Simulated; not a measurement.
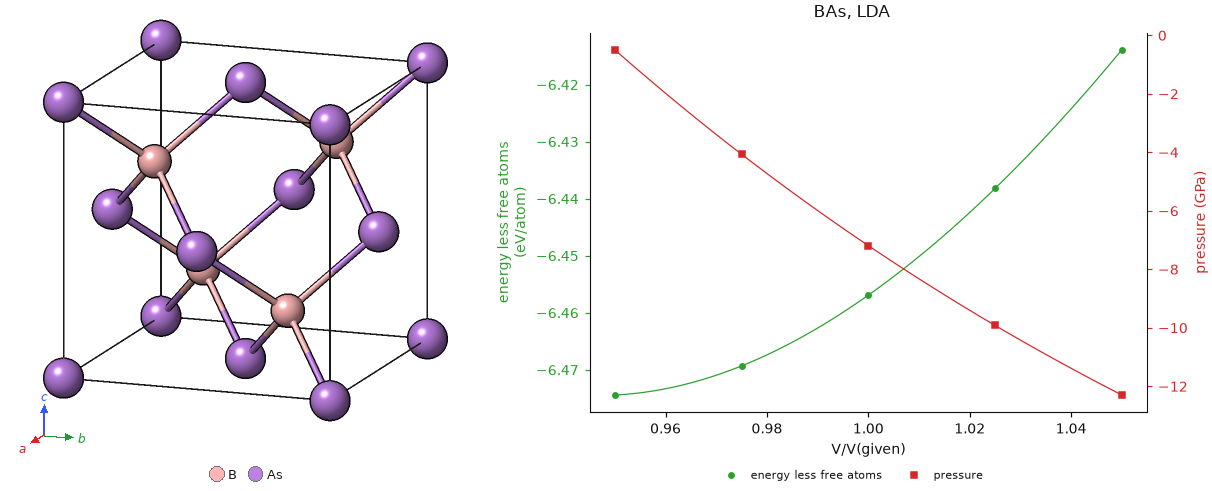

The figure shows the energy less free atoms and pressure against V/V(given) for BAs, space group F-43m (No. 216). The conventional cell is drawn beside the plot.

Cell as given: a = 3.408 Å, b = 3.408 Å, c = 3.408 Å, α = 60.00°, β = 60.00°, γ = 60.00°; 2 atoms.

Calculation: periodic Kohn-Sham DFT of a crystal at fixed atoms, scaled to the stated factor times the given cell; pressure positive in compression, energy less spherical unpolarised free atoms. Level: LDA.

method all-electron LAPW; relativity scalar; k mesh 11×11×11; occupations Fermi–Dirac; smearing width 0.01 eV; basis error target 1 (meV/atom); nucleus Gaussian.

V(given) is 13.99 Å³/atom.

What does the energy less free atoms do across the range?

It rises from −6.4744 eV/atom at V/V(given) 0.950 to −6.4139 eV/atom at 1.050.

How does the pressure vary with V/V(given)?

It falls from −0.5 GPa at V/V(given) 0.950 to −12.3 GPa at 1.050.

Keep in mind: the volumes run don't bracket the minimum of the energy, so any equilibrium value is extrapolated.

The computed values:

```
V/V(given)  energy less free atoms (eV/atom)  pressure (GPa)
     0.950                           -6.4744            -0.5
     0.975                           -6.4693            -4.1
     1.000                           -6.4569            -7.2
     1.025                           -6.4382            -9.9
     1.050                           -6.4139           -12.3
```

Timing: 5 timed runs behind this (inputs of 2 atoms) needed 13 to 21 s of wall time each (median 15 s), on one thread of Arm Neoverse V1. Launch command: `dft run input.yaml --threads 1 --pin off --max-ram 2048MiB --backend cpu --events-out ev --progress --plain --runs-dir out`. The hosts were shared, and the program was a development build.
